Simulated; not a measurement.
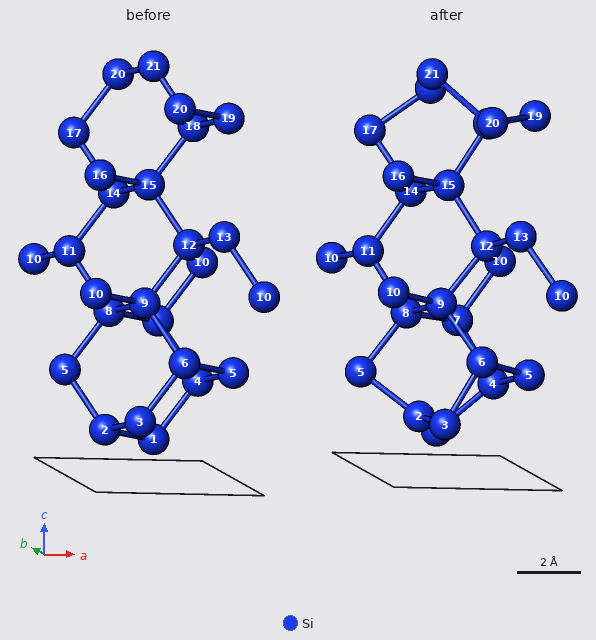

Left: a (2 1 0) slab of Si as cut from the relaxed bulk. Right: the same structure after one change, at the same scale. Style: ball-and-stick. Shown: the cell of the calculation, outlined in the plane, without the vacuum, slightly off an axis.

Level of theory: DFT PBEsol, scalar-relativistic, plane waves, PAW. Settings: plane-wave cutoff 420 eV; occupations gaussian; no spin polarisation. The k-mesh is chosen for each cell (12×12×12, 7×6×1). Smearing widths differ between the runs.

The atoms of the slab are relaxed at the bulk's in-plane cell.

**And its effect?**

The surface energy (mean of the two faces) falls from 2.15 to 1.56 J/m². The top spacing, between the Si and Si planes, goes from 0.61 to 0.84 Å (+38.8 %), the bottom one (Si to Si) from 0.61 to 0.84 Å (+38.8 %). The cell doesn't change. The largest moves relative to the structure's centre, 0.82 Å, are those of Si1 and Si21. Si21 goes at 78° to the normal (−c side). Some distances before and after: Si–Si 2.353 → 2.341 to 2.530 Å.

Wall-clock times, where recorded: PBEsol single point (2 runs, 2 to 21 atoms), 3.1 s to 1.9 min each on 1 to 2 threads; PBEsol relaxation (21 atoms), 15 min on 2 threads. They ran on Arm Neoverse V2 or Intel Xeon Platinum 8259CL (Skylake/Cascade Lake). This isn't a like-for-like benchmark. The hosts were shared with other jobs. The program was a development build.
